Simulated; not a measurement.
Input of the run:

```
crystal:
  lattice:
    - [-1.7520144698, 1.7520144698, 5.2110787548]
    - [1.7520144698, -1.7520144698, 5.2110787548]
    - [1.7520144698, 1.7520144698, -5.2110787548]
  atoms:
    - { symbol: Ta, position: [0.0, 0.0, 0.0] }
    - { symbol: Ta, position: [0.75, 0.25, 0.5] }
    - { symbol: P, position: [0.5, 0.5, 0.0] }
    - { symbol: P, position: [0.25, 0.75, 0.5] }
basis:
  ecutwfc: 420
kpoints:
  mp_grid: { grid: [16, 16, 16] }
  band_path:
    path:
      - [[0.0, 0.0, 0.0], [0.0, 0.0, 0.5], [0.25, 0.25, 0.25], [0.0, 0.5, 0.0], [0.0, 0.0, 0.0], [0.5, 0.5, -0.5], [0.27825922, 0.72174078, -0.27825922]]
      - [[-0.27825922, 0.27825922, 0.27825922], [0.0, 0.0, 0.0]]
      - [[0.0, 0.0, 0.5], [-0.05651843, 0.05651843, 0.5]]
      - [[0.5, 0.5, -0.05651843], [0.5, 0.5, -0.5]]
    npoints: 14
hamiltonian:
  xc: pbe
scf:
  occupations: { method: gaussian, width: 0.1 }
  n_extra_bands: 10
output:
  forces: true
  stress: true
  eigenvalues: true
  populations: true
  dos: { projected: true, de: 0.02, nscf_kmesh: { grid: [24, 24, 24] } }
  bader: true
  write_density: true
  write_potential: true
  elf: true
  volumetric_format: npy
```

Run as:
```bash
dft run input.yaml --threads 1 --pin off --max-ram 2560MiB --backend cpu --events-out ev --progress --plain --runs-dir out
```

Predict the main features of the band structure and density of states. The path is Γ–X–P–N–Γ–M–S|S0–Γ|X–R|G–M.

A metal: 3 bands cross the Fermi level along this path. Bands cross the Fermi level on Γ–X, P–N, N–Γ, Γ–M, M–S, S0–Γ and G–M, and not on X–P and X–R. The density of states at the Fermi level is about 2.3 per eV and cell (mean within 0.25 eV), or 0.58 per atom. By projected weight, the states within 0.3 eV of the Fermi level are Ta 5d (85 %).

Spin-orbit coupling is left out, which matters for Ta.

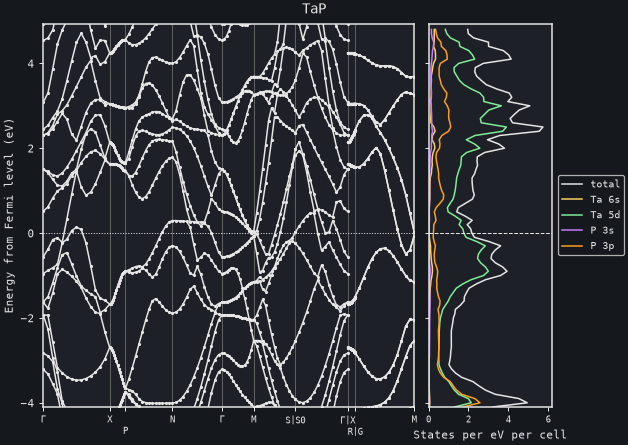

Band structure and density of states. Energies are counted from the Fermi level. The partial curves are projected on Löwdin-orthogonalised atomic shells.

Cost: the PBE single point behind this (4 atoms in its input) took 3.7 min on one thread of AMD EPYC 7R43 (Zen 3). The host was shared, so the time is rough. The program was a development build.
